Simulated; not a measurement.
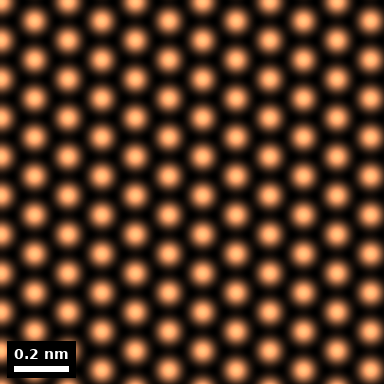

An image along [111] of one of the structures below (computed or model cells, partly hypothetical, each in its standard cell). Simulation: incoherent imaging, intensity Z^1.7 per atom, probe width 0.73 Å, thin sample.

A. Ni
Space group P6_3/mmc (No. 194). a = 2.447 Å, b = 2.447 Å, c = 4.016 Å, α = 90.00°, β = 90.00°, γ = 120.00°
| atom | site | symmetry | x | y | z |
| --- | --- | --- | --- | --- | --- |
| Ni | 2c | -6m2 | 0.6667 | 0.3333 | 0.7500 |

B. Ni
Space group P6/mmm (No. 191). a = 3.939 Å, b = 3.939 Å, c = 2.367 Å, α = 90.00°, β = 90.00°, γ = 120.00°
| atom | site | symmetry | x | y | z |
| --- | --- | --- | --- | --- | --- |
| Ni | 1a | 6/mmm | 0.0000 | 0.0000 | 0.0000 |
| Ni | 2d | -6m2 | 0.3333 | 0.6667 | 0.5000 |

C. Ni
Space group Pm-3n (No. 223). a = 4.505 Å, b = 4.505 Å, c = 4.505 Å, α = 90.00°, β = 90.00°, γ = 90.00°
```tsv
atom	site	symmetry	x	y	z
Ni	2a	m-3.	0.0000	0.0000	0.0000
Ni	6c	-4m.2	0.2500	0.0000	0.5000
```

D. Ni
Space group Fm-3m (No. 225). a = 3.466 Å, b = 3.466 Å, c = 3.466 Å, α = 90.00°, β = 90.00°, γ = 90.00°
```csv
atom,site,symmetry,x,y,z
Ni,4a,m-3m,0.0000,0.0000,0.0000
```

Which of them gives this image?

Answer. D, Ni. Along [111] the projected cells are A 2.09 × 2.36 Å, 116°; B 2.03 × 3.56 Å, 107°; C 3.68 × 3.68 Å, 120°; D 1.42 × 1.42 Å, 120°. The image repeats as D does.

Structure D: the end point of a relaxation with DFT, r2SCAN, plane waves (500 eV) with PAW, scalar-relativistic.

Timing: 4 timed runs behind this needed 11 s to 22 min of wall time each, on 1 to 4 threads of various Arm Neoverse and Intel Xeon processors (where recorded). Launch command of the longest: `dft run input.yaml --threads 2 --pin off --max-ram 5120MiB --backend cpu --events-out ev --progress --plain --runs-dir out`. Some hosts were shared with other jobs. The program was a development build.
